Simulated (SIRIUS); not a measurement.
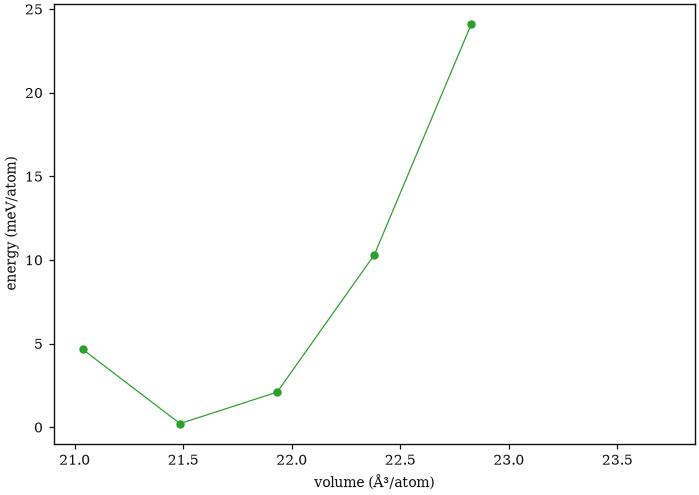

The plot gives the computed energy against volume for Hf, space group P6_3/mmc (No. 194).

The given structure:
```xyz
2
Lattice="3.1967 0.0000 0.0000 -1.5983 2.7684 0.0000 0.0000 0.0000 5.0578" Properties=species:S:1:pos:R:3 pbc="T T T"
Hf    1.5984    0.9228    3.7934
Hf    0.0000    1.8456    1.2645
```

How it was computed, with SIRIUS 7.12.0: all-electron LAPW DFT, no spin polarisation; energies at scaled volumes of the given cell, shape and fractions fixed, counted from the fit's minimum, third-order Birch-Murnaghan fit. Level: PBEsol.

```csv
setting,value
k mesh,10×10×5
occupations,Fermi–Dirac
smearing width,0.05 eV
potentials,all electron FP LAPW
program settings,"basis apw+lo standard, gk cutoff 3.47 1/bohr, pw cutoff 20 1/bohr"
```

The points at volume 23.28 Å³/atom and 23.72 Å³/atom are left out of the plot. What values does the calculation give there?

| volume (Å³/atom) | energy (meV/atom) |
| --- | --- |
| 23.28 | 43.06 |
| 23.72 | 66.52 |

Note: the atomic fractions, and in a volume scan the shape, are frozen while scaling, which makes layered, chain and framework solids too stiff.

Run time: a run of the PBEsol equation of state behind this (2 atoms in its input) took 16 min of wall time on one thread of Intel Xeon at 2.5 GHz (Skylake/Cascade Lake). The host was shared with other jobs.
